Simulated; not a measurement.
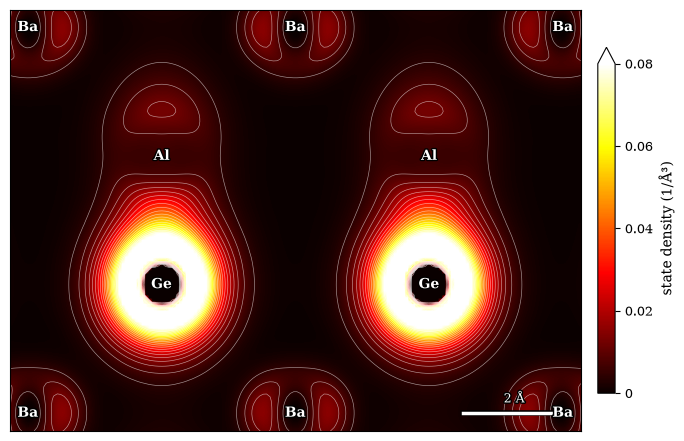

Figure 1: BaAlGe. Density of the Kohn–Sham states from −9.9 to −8.1 eV about the Fermi level (a separate group of bands), scaled to one electron a cell: a map on the (110) plane of the conventional cell.

Space group P-6m2. The cell comes from a database of computed structures, not from a measurement.

The calculation used an electronic-structure code, DFT PBE, scalar-relativistic, plane waves, PAW.

In a PAW calculation such maps are meaningful between the atoms, not at the nuclei.

Describe these states.

Projected on a minimal set of atomic orbitals (Löwdin), they are Ge 4s (60 %), Al 3p (20 %) and Al 3s (10 %). At the bottom of an sp band the diffuse p orbitals of such a set take a share of s-like charge between the atoms, so the p share there is overstated.
- In space (atomic cells sized by Bader volumes) the density divides as Ge about 80 %, Al about 15 % and Ba little.
- The group holds 2 electrons when full, in the cell of the calculation (3 atoms).

Cost: of two timed runs behind this (inputs of 3 atoms), the shorter needed 23 s of wall time and the longer 75 s, on one thread of Arm Neoverse N1. The hosts were shared with other jobs. The program was a development build.
